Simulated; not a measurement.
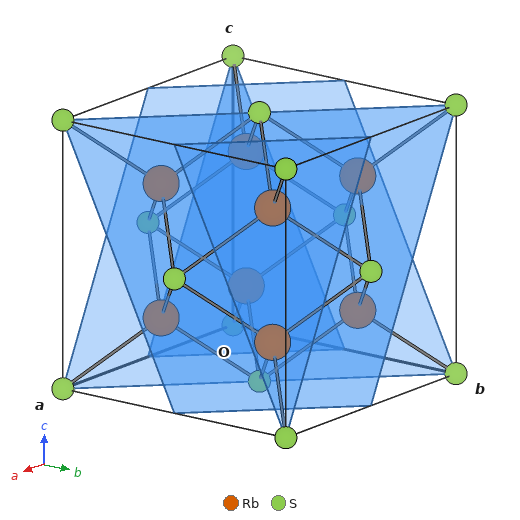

Crystal: Rb₂S, a calculation's input that goes back to an entry of the Crystallography Open Database (an earlier step may have relaxed or displaced it). Every member of one family of equally spaced planes, hx + ky + lz = a whole number, that cuts the unit cell is shaded (one member passes through the origin O, touching the cell only at an edge or corner). All values are computed from the atomic coordinates in the standard setting (tolerance 0.002 Å).

a = 7.769 Å, b = 7.769 Å, c = 7.769 Å, α = 90.00°, β = 90.00°, γ = 90.00°.

Index the planes.

Answer. (2 2 1); the opposite sign names the same planes. The member next to the origin meets the axes a at 1/2, b at 1/2, c at 1.

What is the spacing?

Answer. d = 2.590 Å.

Which atoms of the cell lie in these planes (within 0.03 Å)?

Answer. 2 of the 4 S.

The space group is No. 225, Fm-3m. How many reflections hkl are equivalent to this one (itself included), and does it occur?

Answer. 24 reflections are equivalent in the Laue class m-3m. The reflection is systematically absent, by the centring.

Timing: the HSE06 single point behind this (3 atoms in its input) took 63 s of wall time on 4 threads (processor not recorded). Command: `dft run input.yaml --threads 4 --pin off --max-ram 3686MiB --backend cpu --events-out ev --progress --plain --runs-dir out`. The program was a development build.
